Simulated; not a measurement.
Cell and atoms:

```
CELL_PARAMETERS angstrom
6.33152 0.00000 0.00000
0.00000 6.33152 0.00000
0.00000 0.00000 6.33152
ATOMIC_POSITIONS crystal
In 0.00000 0.00000 0.00000
P 0.25000 0.25000 0.75000
In 0.00000 0.50000 0.50000
P 0.25000 0.75000 0.25000
In 0.50000 0.00000 0.50000
P 0.75000 0.25000 0.25000
In 0.50000 0.50000 0.00000
P 0.75000 0.75000 0.75000
```

> Interpret the file: composition, symmetry and coordination.

Its composition is InP. Space group: F-43m (No. 216). Lattice: face-centred cubic. It belongs to the family called zinc blende (sphalerite type). The cell comprises 4 formula units: 4 In, 4 P. Each In atom has four P in a tetrahedral arrangement at 2.74 Å around it. The P atoms are each bonded to four In in a tetrahedral arrangement at 2.74 Å. The bonds build a three-dimensional framework.

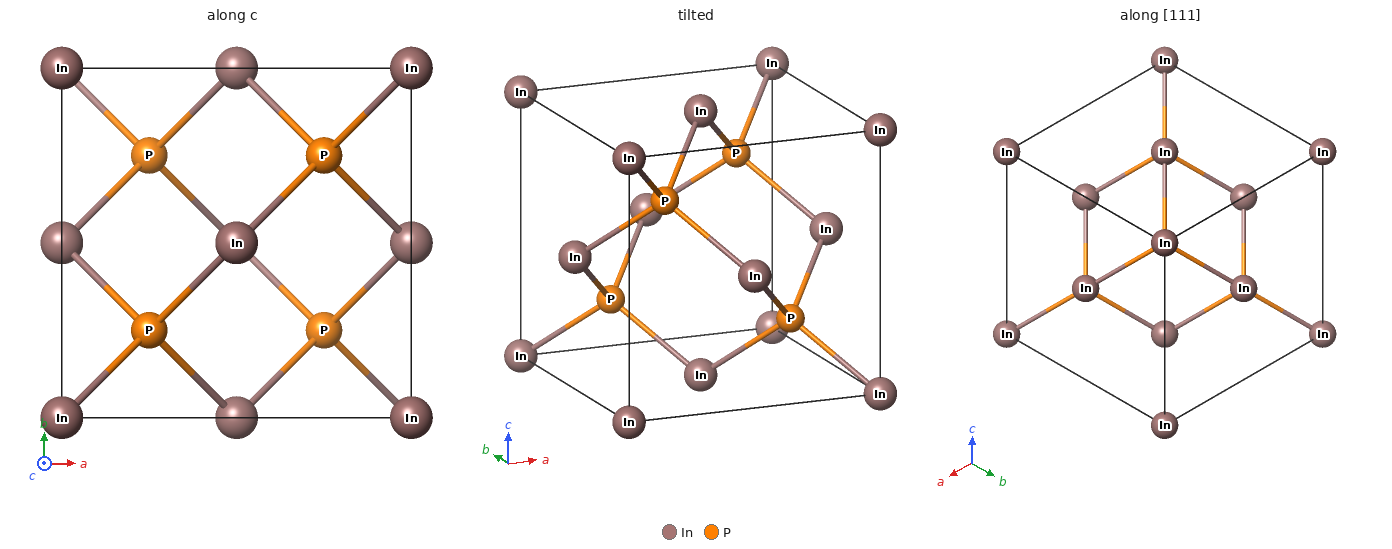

This ball-and-stick model is shown along the c axis, slightly off an axis and along [111]. Lines trace the edges of the conventional unit cell. Colours: indium brown, phosphorus orange.

Origin of the cell: a structure listed in the Materials Project, with elements exchanged, so it need not be a known form of the compound. The cell was then strained or its atoms displaced on purpose. It went into a calculation with the program.

At this level of theory the cell isn't at rest (stretched, at -7 GPa), so its distances can differ from those at equilibrium, the more so the softer the solid.

Time and hardware: the PBE single point behind this (2 atoms in its input) took 15 s of wall time on one thread (processor not recorded). Command: `dft run input.yaml --threads 1 --pin off --max-ram 1331MiB --backend cpu --events-out ev --progress --plain --runs-dir out`. The program was a development build.
